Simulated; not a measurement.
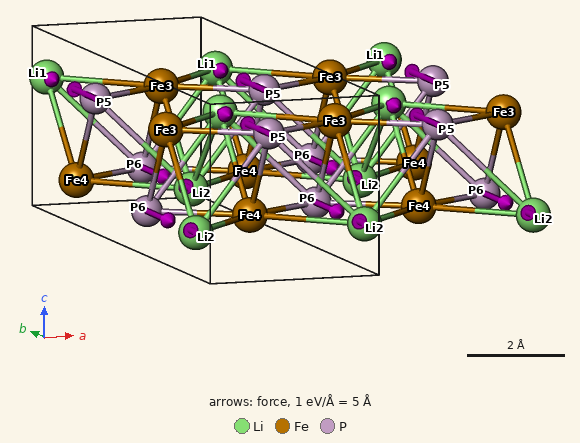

Starting geometry of solid LiFeP (built on the database_63 type) (coarse preliminary run) with the computed forces as purple arrows. Style: ball-and-stick. Shown: the conventional cell (2 times the calculation's cell), repeated 2 × 1 × 1 with one cell outlined, slightly off an axis. Lengths and directions refer to the drawn axes.

Case: structure listed in a database for this formula (Cmcm, No. 63).

The calculation used an electronic-structure code, DFT PBEsol, scalar-relativistic, plane waves, PAW. Set-up: plane-wave cutoff 420 eV; k-point mesh 6 × 6 × 4; occupations gaussian; smearing width 0.1 eV; no spin polarisation; cell and atoms relaxed; force threshold 0.04 eV/Å; at most 70 steps.

Is this structure relaxed? If not, where do the atoms go?

Answer. It isn't relaxed: the largest force vector, on P atoms, is 0.33 eV/Å. The final displacements follow the starting forces only in part (cosine between the two patterns 0.63). The largest moves relative to the cell, 0.037 Å, are those of Li1 and Li2. Li2 goes along +b. Largest moves by element: Li 0.037 Å, P 0.013 Å, Fe 0.006 Å. The volume changes by −1.9 %, with a 3.686 → 3.630 Å (−1.5 %), b 11.349 → 11.506 Å (+1.4 %), c 3.754 → 3.689 Å (−1.7 %). Near-neighbour distances that change, for instance: Li1–Li2 2.631 → 2.679 Å, Li1–P6 2.728 → 2.683 Å, Fe3–Fe4 2.631 → 2.588 Å, Li1–Fe3 2.668 → 2.637 Å. The space group stays Cmcm (No. 63). Over 3 accepted moves (4 points after the start) the energy falls by 6.6 meV per atom. The largest force component goes from 0.33 to 0.036 eV/Å. The pressure goes from −4.02 to 0.23 GPa. The SCF was repeated once at an unchanged geometry on a basis and grid sized afresh for the cell, which shifted the energy by 0.1 meV per atom at most. Cost: 31 s on 1 thread of Arm Neoverse V1, with other jobs on the host, peak memory 0.41 GiB.

Limits of the set-up: the k-point mesh is coarse for a cell with partly filled bands.
